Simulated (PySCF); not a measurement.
**Charges calculation of Ti**

- system: Ti (Fm-3m, 1 atom in the cell)
- method: Kohn-Sham DFT of a periodic cell in Gaussian orbitals, PBE0(a), DZVP-MOLOPT-HYB/GTH-HYB (UZH), no spin polarisation (PySCF 2.14.0)

The structure derives from an entry of the Crystallography Open Database. It belongs to a series of runs on one base structure; here: exact exchange share = 0.35.

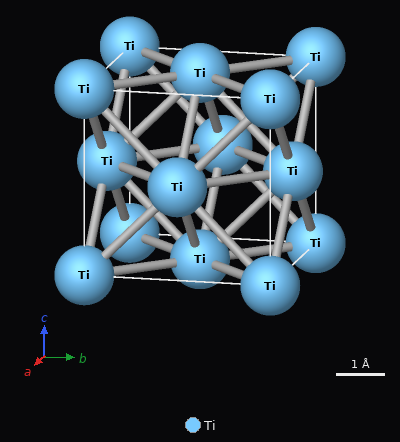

Figure 1. The input geometry (ball-and-stick view of the cell 4 times as large as that of the calculation, set on its symmetry axes, seen slightly off an axis). An atom can appear more than once, as a periodic image. Near neighbours in the periodic cell (some may lie outside the picture): Ti has 12 Ti at 2.87 Å.

**The input**
```python
import json
import numpy as np
from pyscf.pbc import gto, scf, dft, df

cell = gto.Cell()
cell.basis = 'DZVP-MOLOPT-HYB-GTH-q12'
cell.pseudo = 'GTH-HYB-q12'
cell.fromfile('POSCAR', format='poscar')
cell.ke_cutoff = 179  # hartree
cell.exp_to_discard = 0.02
cell.precision = 1e-08
cell.max_memory = 5880  # MB
cell.verbose = 4
cell.build()

res = {}
kpts = cell.make_kpts([3, 3, 3])
mf = dft.KRKS(cell, kpts, xc='0.35*HF + 0.65*GGA_X_PBE, GGA_C_PBE', exxdiv='ewald')
mf = mf.density_fit()
mf.with_df._cderi = 'cderi.h5'  # three-centre integrals saved by an earlier run on this cell, basis and mesh
mf = mf.smearing(sigma=0.00183747, method='fermi')  # hartree
mf.conv_tol = 1e-07
mf.max_cycle = 60

mf.kernel()
res.update(converged=bool(mf.converged), e_tot=mf.e_tot, nelec=cell.nelectron, nao=cell.nao, mesh=list(map(int, cell.mesh)), a=cell.lattice_vectors().tolist(), coords=cell.atom_coords().tolist(),
           mo_energy=[np.real(x).tolist() for x in mf.mo_energy], mo_occ=[np.real(x).tolist() for x in mf.mo_occ])
res.update(e_free=mf.e_free, e_zero=mf.e_zero)
res.update(kpts=cell.get_scaled_kpts(kpts).tolist())
res['parts'] = {k: float(np.real(v)) for k, v in mf.scf_summary.items() if np.isscalar(v)}
json.dump(res, open('results.json', 'w'))
if not mf.converged:
    raise SystemExit('SCF not converged')

print('levels (eV)')
for i, kp in enumerate(res['kpts'][:40]):
    print('k %7.4f %7.4f %7.4f  ' % tuple(kp), ' '.join('%.3f' % (x * 27.211386) for x in res['mo_energy'][i][:11]))

# Mulliken populations
dm, s = np.asarray(mf.make_rdm1()), np.asarray(mf.get_ovlp())
sites = cell.aoslice_by_atom()[:, 2:]
tot = np.einsum('kij,kji->i', dm, s).real / len(kpts)
res['mulliken'] = [cell.atom_charge(i) - tot[a0:a1].sum() for i, (a0, a1) in enumerate(sites)]
print('Mulliken charges', np.round(res['mulliken'], 5))
res['meta_lowdin'] = mf.mulliken_meta()[1].tolist()
res['done'] = True
json.dump(res, open('results.json', 'w'))
```

**File POSCAR**
```
Ti
1.0
    0.0000000000      2.0300000000      2.0300000000
    2.0300000000      0.0000000000      2.0300000000
    2.0300000000      2.0300000000      0.0000000000
Ti
1
Direct
    0.0000000000      0.0000000000      0.0000000000
```

Run as:
```bash
OMP_NUM_THREADS=4 python -u run.py > log
```

**Log**
```
Discarded 0 diffused primitive functions, 0 contracted functions

******** <class 'pyscf.pbc.scf.smearing.SmearingKRKS'> ********
method = SmearingKRKS
initial guess = minao
damping factor = 0
level_shift factor = 0
DIIS = <class 'pyscf.scf.diis.CDIIS'>
diis_start_cycle = 1
diis_space = 8
diis_damp = 0
SCF conv_tol = 1e-07
SCF conv_tol_grad = None
SCF max_cycles = 60
direct_scf = True
direct_scf_tol = 1e-13

******** PBC SCF flags ********
N kpts = 27
Exchange divergence treatment (exxdiv) = ewald
    madelung (= occupied orbital energy shift) = 0.19919577379576645
    Total energy shift due to Ewald probe charge = -1/2 * Nelec*madelung = -1.19517464277
Smearing method = fermi
DF object = <pyscf.pbc.df.df.GDF object>
XC functionals = 0.35*HF + 0.65*GGA_X_PBE, GGA_C_PBE
small_rho_cutoff = 0
radial grids:
    Treutler-Ahlrichs [JCP 102, 346 (1995); DOI:10.1063/1.469408] (M4) radial grids

becke partition: Becke, JCP 88, 2547 (1988); DOI:10.1063/1.454033
pruning grids: <function nwchem_prune>
grids dens level: 3
symmetrized grids: False
atomic radii adjust function: <function treutler_atomic_radii_adjust>
Set gradient conv threshold to 0.000316228

******** <class 'pyscf.pbc.df.rsdf_builder._RSNucBuilder'> ********
mesh = [9 9 9] (729 PWs)
ke_cutoff = 10.730746075548941
omega = 0.4149941172456337
exclude_d_aux = False
exclude_dd_block = True
j2c_eig_always = False
has_long_range = True
tot grids = 20098
cell vol = 112.905399  sum(weights) = 112.92001
nelec by numeric integration = 12.004694603032636
init E= -56.8873121083209
    sigma = 0.00183747  Optimized mu = 0.369929221325  entropy = 1.15701772649
nelec by numeric integration = 12.000184345736546
    Total E(T) = -57.0000569868038  Free energy = -57.0021829721657  E0 = -57.0011199794847
cycle= 1 E= -57.0000569868038  delta_E= -0.113  |g|= 3.95  |ddm|= 18.6
    sigma = 0.00183747  Optimized mu = 0.665529904456  entropy = 0.354730586919
nelec by numeric integration = 12.000563708765604
    Total E(T) = -57.1844416550895  Free energy = -57.185093461901  E0 = -57.1847675584953
cycle= 2 E= -57.1844416550895  delta_E= -0.184  |g|= 3.79  |ddm|= 24.6
    sigma = 0.00183747  Optimized mu = 0.572222539569  entropy = 0.254966195231
nelec by numeric integration = 12.000432568713132
    Total E(T) = -57.3700501978442  Free energy = -57.370518690579  E0 = -57.3702844442116
cycle= 3 E= -57.3700501978442  delta_E= -0.186  |g|= 0.368  |ddm|= 14.3
    sigma = 0.00183747  Optimized mu = 0.554208696226  entropy = 0.254964899381
nelec by numeric integration = 12.000420680584448
    Total E(T) = -57.3722855469187  Free energy = -57.3727540372724  E0 = -57.3725197920955
cycle= 4 E= -57.3722855469187  delta_E= -0.00224  |g|= 0.00951  |ddm|= 1.51
    sigma = 0.00183747  Optimized mu = 0.553817437393  entropy = 0.254961409708
nelec by numeric integration = 12.000420712786333
    Total E(T) = -57.3722921947991  Free energy = -57.3727606787406  E0 = -57.3725264367699
cycle= 5 E= -57.3722921947991  delta_E= -6.65e-06  |g|= 0.00107  |ddm|= 0.0592
    sigma = 0.00183747  Optimized mu = 0.553813009486  entropy = 0.254924306624
nelec by numeric integration = 12.000420807610272
    Total E(T) = -57.3722925930278  Free energy = -57.3727610087935  E0 = -57.3725268009106
cycle= 6 E= -57.3722925930278  delta_E= -3.98e-07  |g|= 0.000284  |ddm|= 0.0157
    sigma = 0.00183747  Optimized mu = 0.553794150744  entropy = 0.254608288932
nelec by numeric integration = 12.000420807596342
    Total E(T) = -57.3722942391718  Free energy = -57.3727620742645  E0 = -57.3725281567182
cycle= 7 E= -57.3722942391718  delta_E= -1.65e-06  |g|= 0.000394  |ddm|= 0.0327
    sigma = 0.00183747  Optimized mu = 0.553801419518  entropy = 0.254964254757
nelec by numeric integration = 12.000420800877052
    Total E(T) = -57.3722923868055  Free energy = -57.3727608759747  E0 = -57.3725266313901
cycle= 8 E= -57.3722923868055  delta_E= 1.85e-06  |g|= 2.32e-05  |ddm|= 0.0467
    sigma = 0.00183747  Optimized mu = 0.553801271007  entropy = 0.254965317331
nelec by numeric integration = 12.000420800728456
    Total E(T) = -57.3722923811543  Free energy = -57.3727608722759  E0 = -57.3725266267151
cycle= 9 E= -57.3722923811543  delta_E= 5.65e-09  |g|= 5.85e-07  |ddm|= 0.00278
    sigma = 0.00183747  Optimized mu = 0.553801282701  entropy = 0.254965315571
```

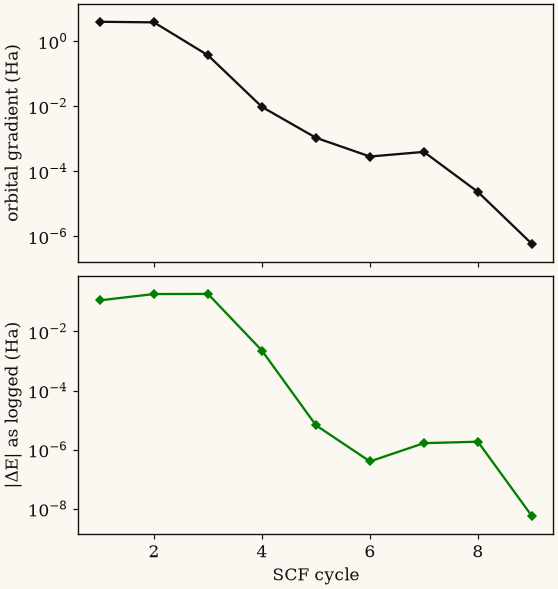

Figure 2. Convergence of the self-consistent field: orbital gradient and size of the energy change against the SCF cycle. The residual falls almost steadily, with no more than small rises.

```
nelec by numeric integration = 12.000420800757313
    Total E(T) = -57.3722923811608  Free energy = -57.3727608722792  E0 = -57.37252662672
Extra cycle  E= -57.3722923811608  delta_E= -6.52e-12  |g|= 7.32e-07  |ddm|= 5.68e-05
converged SCF energy = -57.3722923811608
levels (eV)
k  0.0000  0.0000  0.0000   -49.711 -23.158 -23.158 -23.158 5.710 16.475 16.475 16.475 18.905 18.905 43.238
k -0.0000 -0.0000  0.3333   -49.588 -23.857 -23.228 -23.228 9.191 13.434 16.716 16.716 19.311 19.311 28.223
k -0.0000 -0.0000  0.6667   -49.588 -23.857 -23.228 -23.228 9.191 13.434 16.716 16.716 19.311 19.311 28.223
k  0.0000  0.3333  0.0000   -49.588 -23.857 -23.228 -23.228 9.191 13.434 16.716 16.716 19.311 19.311 28.223
k  0.0000  0.3333  0.3333   -49.548 -23.813 -23.372 -23.372 9.791 11.939 16.853 18.907 18.908 19.830 31.846
k -0.0000  0.3333  0.6667   -49.507 -23.764 -23.747 -23.339 11.922 12.096 15.190 18.294 19.351 23.185 25.543
k  0.0000  0.6667  0.0000   -49.588 -23.857 -23.228 -23.228 9.191 13.434 16.716 16.716 19.311 19.311 28.223
k  0.0000  0.6667  0.3333   -49.507 -23.764 -23.747 -23.339 11.922 12.096 15.190 18.294 19.351 23.185 25.543
k  0.0000  0.6667  0.6667   -49.548 -23.813 -23.372 -23.372 9.791 11.939 16.853 18.907 18.908 19.830 31.846
k  0.3333  0.0000  0.0000   -49.588 -23.857 -23.228 -23.228 9.191 13.434 16.716 16.716 19.311 19.311 28.223
k  0.3333  0.0000  0.3333   -49.548 -23.813 -23.372 -23.372 9.791 11.939 16.853 18.907 18.908 19.830 31.846
k  0.3333 -0.0000  0.6667   -49.507 -23.764 -23.747 -23.339 11.922 12.096 15.190 18.294 19.351 23.185 25.543
k  0.3333  0.3333  0.0000   -49.548 -23.813 -23.372 -23.372 9.791 11.939 16.853 18.907 18.908 19.830 31.846
k  0.3333  0.3333  0.3333   -49.588 -23.857 -23.228 -23.228 9.191 13.434 16.716 16.716 19.311 19.311 28.223
k  0.3333  0.3333  0.6667   -49.507 -23.764 -23.747 -23.339 11.922 12.096 15.190 18.294 19.351 23.185 25.543
k  0.3333  0.6667  0.0000   -49.507 -23.764 -23.747 -23.339 11.922 12.096 15.190 18.294 19.351 23.185 25.543
k  0.3333  0.6667  0.3333   -49.507 -23.764 -23.747 -23.339 11.922 12.096 15.190 18.294 19.351 23.185 25.543
k  0.3333  0.6667  0.6667   -49.507 -23.764 -23.747 -23.339 11.922 12.096 15.190 18.294 19.351 23.185 25.543
k  0.6667  0.0000  0.0000   -49.588 -23.857 -23.228 -23.228 9.191 13.434 16.716 16.716 19.311 19.311 28.223
k  0.6667  0.0000  0.3333   -49.507 -23.764 -23.747 -23.339 11.922 12.096 15.190 18.294 19.351 23.185 25.543
k  0.6667  0.0000  0.6667   -49.548 -23.813 -23.372 -23.372 9.791 11.939 16.853 18.907 18.908 19.830 31.846
k  0.6667  0.3333  0.0000   -49.507 -23.764 -23.747 -23.339 11.922 12.096 15.190 18.294 19.351 23.185 25.543
k  0.6667  0.3333  0.3333   -49.507 -23.764 -23.747 -23.339 11.922 12.096 15.190 18.294 19.351 23.185 25.543
k  0.6667  0.3333  0.6667   -49.507 -23.764 -23.747 -23.339 11.922 12.096 15.190 18.294 19.351 23.185 25.543
k  0.6667  0.6667  0.0000   -49.548 -23.813 -23.372 -23.372 9.791 11.939 16.853 18.907 18.908 19.830 31.846
k  0.6667  0.6667  0.3333   -49.507 -23.764 -23.747 -23.339 11.922 12.096 15.190 18.294 19.351 23.185 25.543
k  0.6667  0.6667  0.6667   -49.588 -23.857 -23.228 -23.228 9.191 13.434 16.716 16.716 19.311 19.311 28.223
Mulliken charges [-0.]
 ** Mulliken pop on meta-lowdin orthogonal AOs **
 ** Mulliken pop  **
pop of  0 Ti 3s           1.75363
pop of  0 Ti 4s           1.28145
pop of  0 Ti 5s           0.03458
pop of  0 Ti 3px          1.96023
pop of  0 Ti 3py          1.96023
pop of  0 Ti 3pz          1.96023
pop of  0 Ti 4px          0.07338
pop of  0 Ti 4py          0.07338
pop of  0 Ti 4pz          0.07338
pop of  0 Ti 3dxy         0.58566
pop of  0 Ti 3dyz         0.58566
pop of  0 Ti 3dz^2        0.46588
pop of  0 Ti 3dxz         0.58566
pop of  0 Ti 3dx2-y2      0.46588
pop of  0 Ti 4dxy         0.02320
pop of  0 Ti 4dyz         0.02320
pop of  0 Ti 4dz^2        0.03559
pop of  0 Ti 4dxz         0.02320
pop of  0 Ti 4dx2-y2      0.03559
 ** Mulliken atomic charges  **
charge of    0Ti =      0.00000
```

**Key numbers**

```tsv
quantity	value
outcome	converged
space group (tolerance 0.01 Å)	Fm-3m (225)
electrons treated	12
free energy	−1561.1924 eV
total energy	−1561.1796 eV
Fermi energy	15.070 eV
gap on the k-point mesh	none (metallic)
hardware	4 threads of Intel Xeon @ 2.90GHz (Ice Lake), 192 GiB of memory available, shared host
wall time	54 s (CPU time 3.6 min)
peak memory	0.76 GiB
```

**Remarks**

Points of doubt noted for this run: coarse mesh; mesh coarse for exact exchange. The k-point mesh is coarse for a cell of this size, so the results may not be converged.
